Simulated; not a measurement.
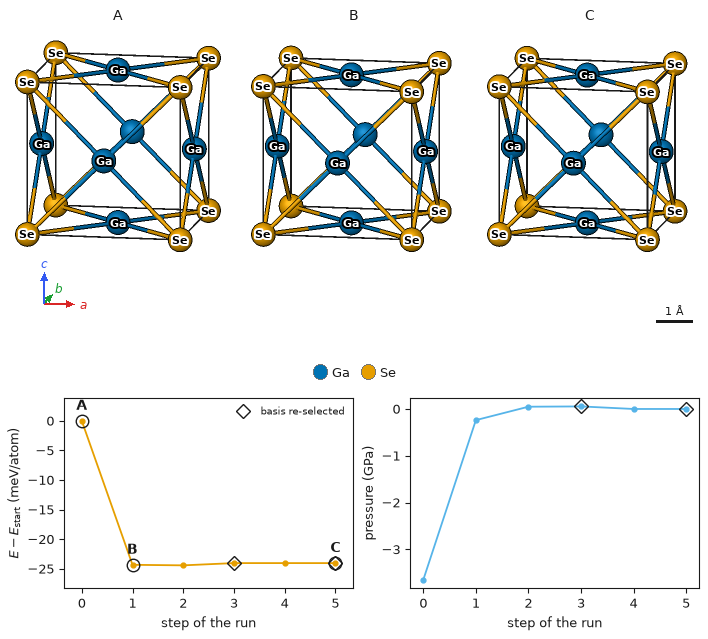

Frames of a relaxation of solid Ga3Se (set up in Pm-3m), marked on the history of the run. The picture is a ball-and-stick view of the cell of the calculation, seen slightly off an axis.

Case: relaxed functional: PBEsol.

Level of theory: DFT PBEsol, scalar-relativistic, plane waves, PAW.

Input
```yaml
crystal:
  lattice:
    - [4.432465, 0.0, 0.0]
    - [0.0, 4.432465, 0.0]
    - [0.0, 0.0, 4.432465]
  atoms:
    - { symbol: Ga, position: [0.0, 0.5, 0.5] }
    - { symbol: Ga, position: [0.5, 0.0, 0.5] }
    - { symbol: Ga, position: [0.5, 0.5, 0.0] }
    - { symbol: Se, position: [0.0, 0.0, 0.0] }
basis:
  ecutwfc: 420
kpoints:
  mp_grid: { grid: [10, 10, 10] }
hamiltonian:
  xc: pbesol
scf:
  occupations: { method: gaussian, width: 0.1 }
output:
  forces: true
  stress: true
  eigenvalues: true
relax:
  adjacent_minimum: "off"
  f_tol: 0.01
  max_steps: 60
  cell: { stress_tol: 0.05 }
```

Launched with:
```bash
dft run input.yaml --threads 1 --pin off --max-ram 2560MiB --backend cpu --events-out ev --progress --plain --runs-dir out
```

### Describe the path.

Over 3 accepted moves (5 points after the start) the energy falls by 24.0 meV per atom. All forces vanish by symmetry, so only the cell relaxes. Pressure: −3.65 GPa at the start and 0.00 GPa at the end. At 2 points the geometry stayed and the basis and grid were re-selected for the new cell (energy shift of 0.4 meV per atom at most each time). No atom moves by more than 0.005 Å relative to the cell. The drawn cell changes as follows: a = b = c 4.432 → 4.297 Å (−3.1 %); the volume changes by −8.9 %. Near-neighbour distances that change, for instance: Ga1–Se4 3.134 → 3.038 Å. The space group stays Pm-3m (No. 221). Energy changes below include the shifts from bases selected anew. From step 0 to 1: volume −8.5 %, energy −24.3 meV per atom. From step 1 to 5: volume −0.5 %, energy +0.3 meV per atom.

Cost: the PBEsol cell relaxation behind this (4 atoms in its input) took 1.9 min of wall time on one thread of Intel Xeon at 2.5 GHz (Skylake/Cascade Lake), with a peak memory of 0.46 GiB. The host was shared, and the program was a development build.
